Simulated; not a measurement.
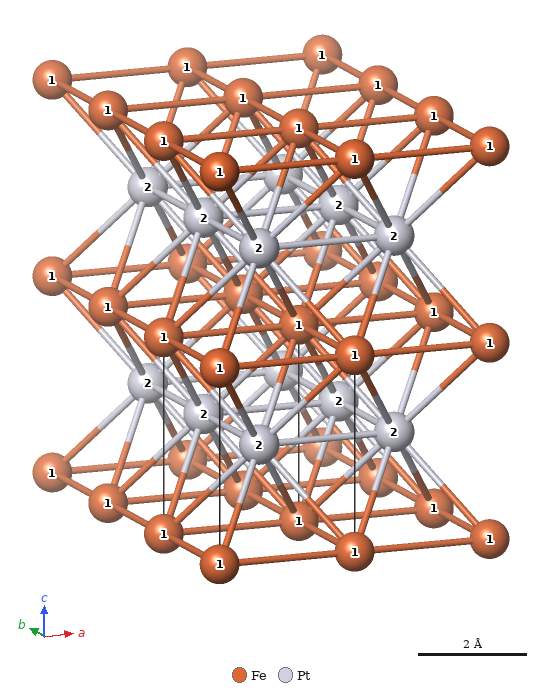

This is crystalline FePt (set up in P4/mmm). The picture is a ball-and-stick view of the cell of the calculation, repeated 2 × 3 × 2 with one cell outlined, seen slightly off an axis.

Method: DFT PBE, scalar-relativistic, plane waves, PAW. Set-up: plane-wave cutoff 420 eV; k-point mesh 16 × 16 × 12; occupations gaussian; smearing width 0.1 eV; collinear spin.

Change: The crystal is put under a hydrostatic pressure of 8 GPa. Cell and atoms are relaxed at that pressure.

> What does the calculation give for the changed structure?

The energy rises by 12.1 meV per atom. The pressure goes from 0.0 to 8.0 GPa. The absolute magnetisation per cell goes from 3.48 to 3.40 μB (net moment 3.30 and 3.23 μB). Both are metals. The volume changes by −3.6 %, with a = b 2.729 → 2.696 Å (−1.2 %), c 3.766 → 3.722 Å (−1.2 %). No atom moves by more than 0.005 Å relative to the cell. Among the bonded contacts that change: Fe–Fe 2.729 → 2.696 Å, Pt–Pt 2.729 → 2.696 Å, Fe–Pt 2.696 → 2.664 Å. The space group stays P4/mmm (No. 123).

Run times: of two of the runs behind this (inputs of 2 atoms), the shorter took 3.2 min of wall time and the longer 3.6 min, on one thread of Arm Neoverse N1 (where recorded). For example: PBE cell relaxation, 3.6 min. Some hosts were shared with other jobs. The program was a development build.
